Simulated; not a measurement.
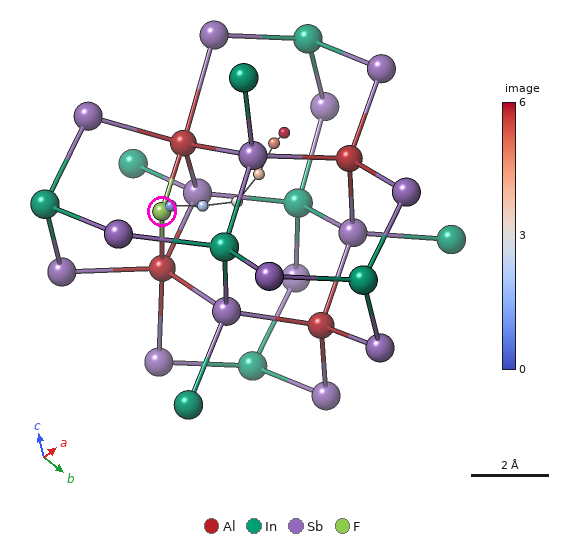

A search for the minimum-energy path of a defect cell of composition Al4In4Sb8F (cell charge −1) (17 atoms in the cell) by the nudged elastic band. Images are numbered from 0 (start) to 6 (end). The start is drawn whole; smaller spheres mark the moving atoms (F) in the later images, joined by lines and coloured by the number of the image. Style: ball-and-stick. Shown: the atoms within 6.2 Å of the middle of the path, from a free direction. The moving atom is ringed, with any periodic copies. Bonds to atoms that aren't drawn are left out.

These are results of DFT PBEsol, scalar-relativistic, plane waves, PAW, not measurements. Settings: plane-wave cutoff 420 eV; k-point mesh 3 × 3 × 3; Gaussian smearing 0.02 eV; 5 movable images; climbing image.

> Describe the path and its energy.

The F atom travels furthest, 3.99 Å from end to end, roughly along [1 1 1], on a path that bends up to 0.85 Å away from the straight line. At the highest image its nearest neighbour (Al) is 1.79 Å away, against 1.94 Å at the start, and the surrounding atoms stand up to 0.43 Å off the mean of their end positions. The two ends have the same energy, and the highest point, image 3, lies 0.86 eV above the start. The band converged in 34 iterations. The largest component of the band force went from 38 to 0.048 eV/Å. The climbing image converged on the top of the path. Its curvatures weren't checked.

Limits of the set-up: the cell is charged, on a uniform background, and energies carry no finite-size correction.

Cost: the PBEsol path search behind this (17 atoms in its input) took 28 min of wall time on 4 threads of AMD EPYC 9R45 (Zen 5), with a peak memory of 4.8 GiB. The command was `dft run input.yaml --threads 4 --pin off --max-ram 10240MiB --backend cpu --events-out ev --progress --plain --runs-dir out`. The host was shared, so the time is rough. The program was a development build.
